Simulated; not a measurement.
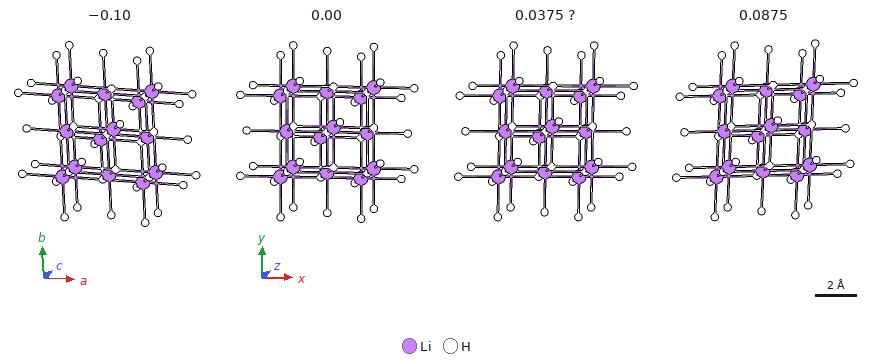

Energy scan for a crystal of LiH (Fm-3m), in which the cell is strained in shear in the xy plane, with the atoms kept at their fractional coordinates. x, y and z are the Cartesian axes of the input. The picture is a ball-and-stick view of the conventional cell (4 times the calculation's cell), seen along the c axis, with a slight tilt. Lengths and directions refer to the drawn axes.

Method: DFT r2SCAN, scalar-relativistic, plane waves, PAW. Settings: plane-wave cutoff 500 eV; k-point mesh 10 × 10 × 10; occupations gaussian; smearing width 0.05 eV; no spin polarisation. Energies (free energies at the smearing named) are counted from the cell as listed in its source, which wasn't relaxed.

```tsv
engineering shear strain	E − E(ref) (meV/atom)
−0.1000	12.8
−0.0500	3.2
0.0000	0.0
0.0125	0.2
0.0250	0.8
0.0375	?
0.0625	5.0
0.0750	7.2
0.0875	9.8
```

Question: Estimate the missing energy from the other rows, and compare with the calculation.

Answer: A straight line between the two neighbours gives 2.2 meV/atom. A cubic through the four nearest rows (0.0125, 0.0250, 0.0625, 0.0750) gives, with Lagrange weights, (−0.3000)(0.2) + (1.0000)(0.8) + (0.5000)(5.0) + (−0.2000)(7.2) = 1.8 meV/atom. The calculation gives 1.8 meV/atom, so the cubic is right to the digits shown and the straight line 0.4 meV/atom too high, as the curve bends upwards here.

The whole profile:

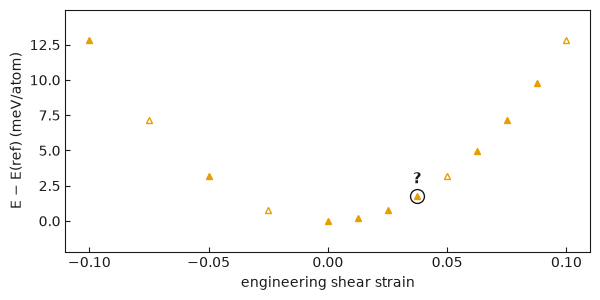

Time and hardware: 9 of the runs behind this (r2SCAN single point; inputs of 2 atoms) took 1.5 to 4 s of wall time each (median 3.2 s), on one thread of Arm Neoverse V1. Launch command: `dft run input.yaml --threads 1 --pin off --max-ram 2560MiB --backend cpu --events-out ev --progress --plain --runs-dir out`. The hosts were shared with other jobs. The program was a development build.
